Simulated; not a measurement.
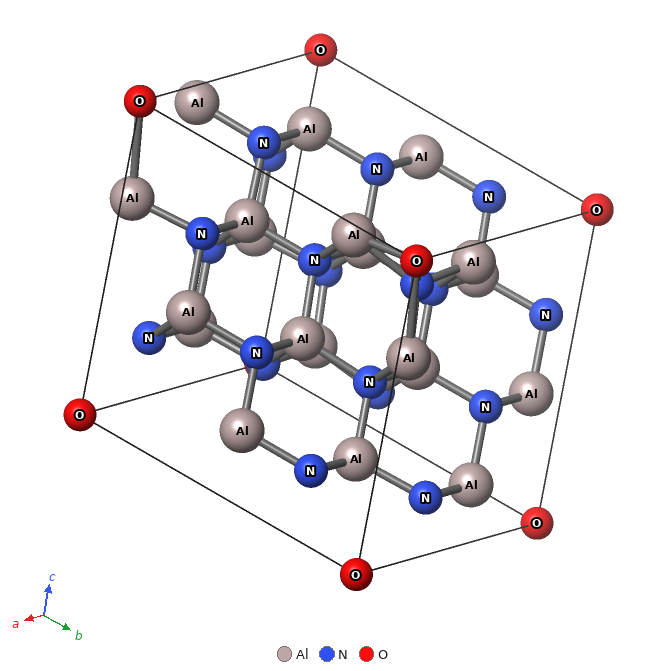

Crystal structure, ball-and-stick style, seen from a general direction. The wireframe shows the simulation cell.

Describe the crystal.

Formula: Al16N16O. Symmetry: P1 (translations only). Cell content 16 Al, 16 N, 1 O; Z = 1.

Source of the structure: a structure listed in the Materials Project, repeated into a supercell with a point defect put in. The atoms were relaxed in a fixed cell with the program, DFT PBE, scalar-relativistic, plane waves, PAW.

Run time: the PBE relaxation behind this (33 atoms in its input) took 82 s (wall time) on 4 threads of virtual AMD Turin (Zen 5), with a peak memory of 0.98 GiB. The host was shared, so the time is rough. The program was a development build.
